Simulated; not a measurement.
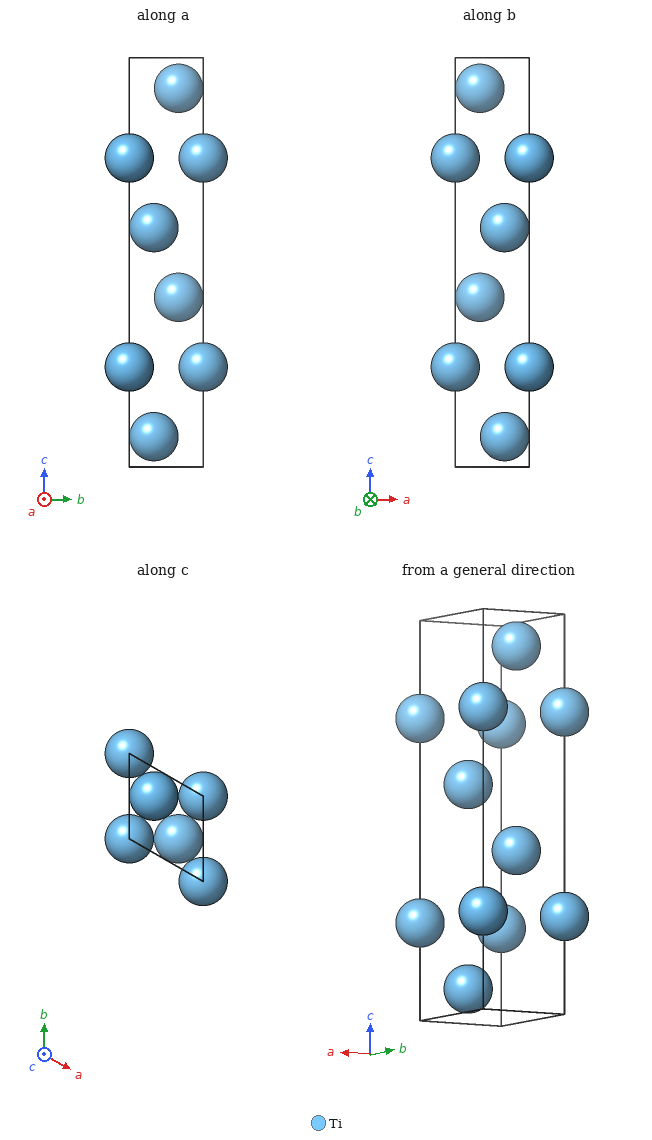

Crystal structure, spheres-only style, seen along the a axis, along the b axis, along the c axis and from a general direction. The conventional unit cell is drawn as a box.

Question: What is the number of atoms per cell?

Answer: 6 (titanium), counting shared atoms by their share.

Question: What are the crystal system and the lattice centring?

Answer: Primitive hexagonal lattice; the crystal system is trigonal.

Question: Determine the space group.

Answer: P-3m1 (No. 164), with Ti on 2d, Ti on 2c and Ti on 2d.

Provenance: a structure as deposited in the Crystallography Open Database. The crystal was then opened or pressed together across a cut. It went into a calculation with the program.

At this level of theory the cell isn't at rest (force components up to 0.7 eV/Å), so its distances can differ from those at equilibrium, the more so the softer the solid.

A run of the PBEsol single point behind this (6 atoms in its input) took 26 s on 2 threads of Arm Neoverse V2, with a peak memory of 0.9 GiB. The host was shared, and the program was a development build.
